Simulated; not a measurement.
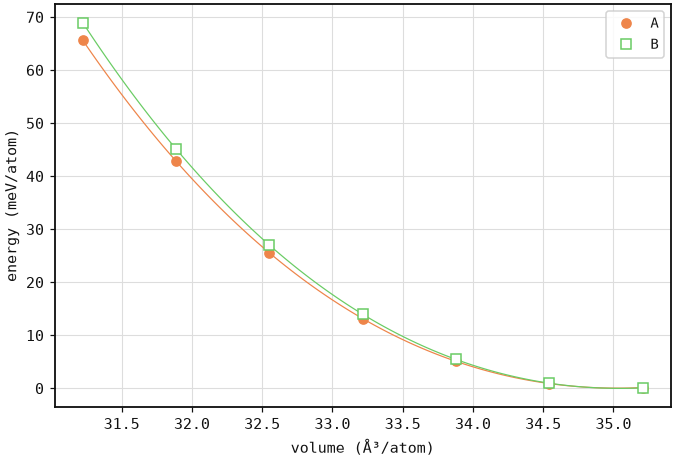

The figure compares two calculations of the energy against volume, each curve from its own zero. The first is for HgTe, space group F-43m (No. 216).

The cell holds 2 atoms.

Computed with an electronic-structure code: plane-wave DFT, no spin polarisation; energies at scaled volumes of the given cell, shape and fractions fixed, counted from the fit's minimum, third-order Birch-Murnaghan fit. Level: r2SCAN with D4.

```tsv
setting	value
k mesh	7×7×7
occupations	Fermi–Dirac
smearing width	0.05 eV
potentials	built-in PAW
wave cutoff	500 eV
density cutoff	2000 eV
```

In the second, the level changes from r2SCAN with D4 to PBE with D4. The second calculation uses wave cutoff 420.0 eV.

Question: Which of A and B is the second calculation, and what did the change do?

Answer: A. The equilibrium volume hardly changes (35.05 and 35.03 Å³/atom) and the bulk modulus falls from 42.0 to 40.1 GPa (−4.5 %).

For both, limits of the calculation: spin-orbit coupling left out, heavy elements.

V0 and the bulk modulus come from third-order Birch–Murnaghan fits.

Wall-clock times with 2 atoms in the input: PBE+D4 single point (7 runs), 1.6 to 2.4 s each; r2SCAN+D4 single point (7 runs), 4.2 to 5.5 s each; PBE+D4 equation of state, 13 s; r2SCAN+D4 equation of state, 32 s. They ran on 2 threads of Arm Neoverse V1. Each time covers all that its run computed. The hosts were shared, and the program was a development build.
